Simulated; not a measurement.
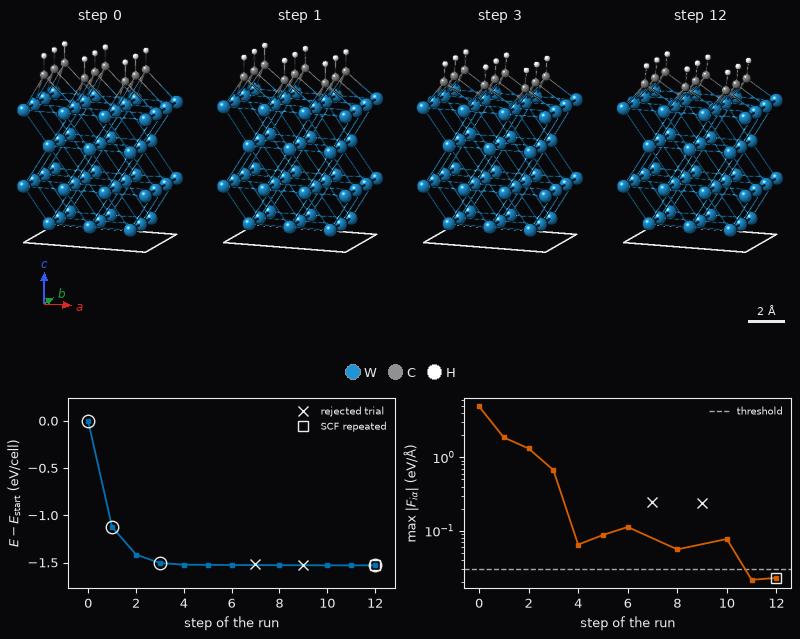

Frames of a constrained relaxation of a slab of composition HW₄C (cut from the Im-3m phase), marked on the history of the run. Style: ball-and-stick. Shown: the 3 × 3 repeat of the cell, outlined in the plane, without the vacuum, slightly off an axis.

Case: CH put at a hollow W-W-W site. The slab is the (1 1 0) face of W with CH on it. 2 atoms are held fixed.

All numbers below come from an electronic-structure code, DFT PBEsol, scalar-relativistic, plane waves, PAW.

Input file:
```yaml
crystal:
  lattice:
    - [2.7317561375, 0.0, 0.0]
    - [-0.9105853792, 2.5755243858, 0.0]
    - [0.0, 0.0, 26.7914086385]
  atoms:
    - { symbol: W, position: [0.5, 0.5, 0.317265886] }
    - { symbol: W, position: [0.0, 0.0, 0.4005190503] }
    - { symbol: W, position: [0.5, 0.5, 0.4838411675] }
    - { symbol: W, position: [0.0, 0.0, 0.5640508702] }
    - { symbol: C, position: [0.3333333333, 0.6666666667, 0.6334761111] }
    - { symbol: H, position: [0.3333333333, 0.6666666667, 0.6745340493] }
basis:
  ecutwfc: 420
kpoints:
  mp_grid: { grid: [11, 11, 1] }
hamiltonian:
  xc: pbesol
scf:
  occupations: { method: gaussian, width: 0.1 }
output:
  forces: true
  eigenvalues: true
  write_density: true
  write_potential: true
  elf: true
  volumetric_format: npy
relax:
  adjacent_minimum: "off"
  f_tol: 0.03
  max_steps: 70
  constraints: [{ sites: [0, 1] }]
efield:
  axis: 3
  dipole_correction: true
  ramp_width: 0.04
```

Command:
```bash
dft run input.yaml --threads 1 --pin off --max-ram 2560MiB --backend cpu --events-out ev --progress --plain --runs-dir out
```

> Describe the path.

H6 moves most: 0.66 Å at 35° to the normal (−c side). Largest moves by element: H 0.66 Å, C 0.51 Å, W 0.11 Å. The cell doesn't change. Among the contacts that change: W4–C5 2.549 → 2.109 Å, W4–C5 (another image) 2.381 → 2.053 Å, W3–W4 3.097 → 3.196 Å, W3–W4 (another image) 2.666 → 2.751 Å. Among the angles between lasting bonds that change: W4–C5–W4 76.4° → 96.8°, W4–C5–H6 136.8° → 120.2°, W4–C5–W4 67.2° → 82.0°. Over 9 accepted moves (12 points after the start) the energy falls by 1.530 eV per cell of the calculation. The largest force component left free by the constraints goes from 4.9 to 0.023 eV/Å. The line search rejected the trial steps at points 7, 9 of the run, counted from 0. 1 step only repeated the SCF at the same geometry. From step 0 to 1: W4 moves most (0.19 Å), energy −1.122 eV per cell of the calculation. From step 1 to 3: H6 moves most (0.39 Å), energy −0.382 eV per cell of the calculation. From step 3 to 12: H6 moves most (0.22 Å), energy −25.0 meV per cell of the calculation.

```csv
step,"E − E(0), meV/atom","largest force component, eV/Å",note
0,0.00,4.9243,
1,-187.04,1.8632,
2,-235.83,1.3183,
3,-250.76,0.6705,
4,-253.73,0.0649,
5,-254.06,0.0877,
6,-254.36,0.1126,
7,-253.34,0.2491,rejected
8,-254.64,0.0558,
9,-254.53,0.2375,rejected
10,-254.88,0.0774,
11,-254.93,0.0215,
12,-254.93,0.0228,"same geometry, SCF repeated"
```

Limits of the set-up: the periodic images lie only 2.7 Å apart, so the values are limited by the cell's size.

A run of the PBEsol relaxation behind this (6 atoms in its input) needed 4.1 min (wall time) on one thread of AMD EPYC 7R43 (Zen 3), with a peak memory of 0.57 GiB. The host was shared with other jobs. The program was a development build.
